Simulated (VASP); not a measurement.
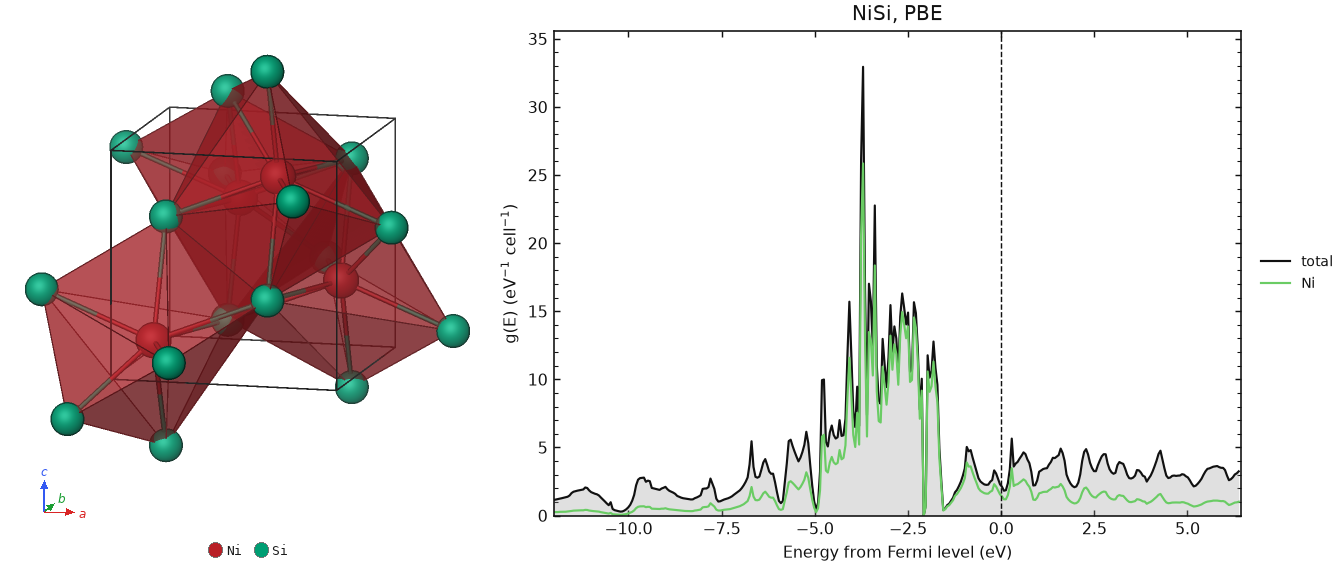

Density of states, beside the structure. Energies are counted from the Fermi level. The partial curves are projected inside the PAW spheres; the rest of the total lies in parts that aren't drawn and between the spheres.

The VASP input:

POSCAR:
```
SiNi
1.0
    4.5036940000      0.0000000000      0.0000000000
    0.0000000000      4.5036940000      0.0000000000
    0.0000000000      0.0000000000      4.5036940000
Ni Si
4 4
Direct
    0.1495040000      0.1495040000      0.1495040000
    0.6495040000      0.3504960000      0.8504960000
    0.8504960000      0.6495040000      0.3504960000
    0.3504960000      0.8504960000      0.6495040000
    0.8468300000      0.8468300000      0.8468300000
    0.3468300000      0.6531700000      0.1531700000
    0.1531700000      0.3468300000      0.6531700000
    0.6531700000      0.1531700000      0.3468300000
```

INCAR.step1:
```
ALGO = Normal ; EDIFF = 1E-6
ENCUT = 520 ; GGA = PE
ISIF = 2 ; ISMEAR = 0
ISPIN = 2 ; LASPH = T
LCHARG = T ; LMAXMIX = 4
LREAL = F ; LWAVE = F
MAGMOM = 1 1 1 1 0 0 0 0 ; NBANDS = 42
NELM = 100 ; PREC = Accurate
SIGMA = 0.02
```

KPOINTS.step1:
```
k-points
0
Gamma
  5 5 5
```

INCAR.step2:
```
ALGO = Normal ; EDIFF = 1E-6
ENCUT = 520 ; GGA = PE
ICHARG = 11 ; ISIF = 2
ISMEAR = -5 ; ISPIN = 2
LASPH = T ; LCHARG = F
LMAXMIX = 4 ; LORBIT = 11
LREAL = F ; LWAVE = F
MAGMOM = 1 1 1 1 0 0 0 0 ; NBANDS = 42
NEDOS = 2001 ; NELM = 100
PREC = Accurate ; SIGMA = 0.02
```

KPOINTS.step2:
```
k-points
0
Gamma
  8 8 8
```

System: NiSi, space group P2_13 (No. 198), 8 atoms in the cell.

Computed with VASP 6.6.1: PBE, VASP PAW PBE potentials, release 64 (Ni, Si), collinear spin, ferromagnetic start that ends with little or no moment, no spin-orbit coupling, 5×5×5 k mesh in the self-consistent step, 520 eV cutoff, Gaussian smearing of 0.02 eV.

Question: What is the density of states at the Fermi level?

Answer: It is a metal. The density of states is about 2.2 per eV and cell at the Fermi level (mean within 0.1 eV) and changes fast nearby: within 0.3 eV it runs from 1.8 to 5.6 per eV and cell.

Question: Where is the tallest peak in the window, and which states make it?

Answer: The tallest peak in the window is at −3.7 eV; by projected weight it is Ni almost alone (inside the spheres).

Question: What carries the states at the Fermi level?

Answer: By projected weight, the states within 0.3 eV of the Fermi level are Ni (80 %).

The density of states was taken on a 8×8×8 mesh with the tetrahedron method. The k mesh is thin for a metal, so its Fermi level is uncertain by some hundredths of an eV. The cell is a database's computed one.

Run time: the VASP run behind this (8 atoms in its input) took 6.1 min of wall time on one MPI rank of Intel Xeon Platinum 8375C (Ice Lake). Launch command: `mpirun -np 1 vasp_std > vasp.out`. The host was shared, so the time is rough.
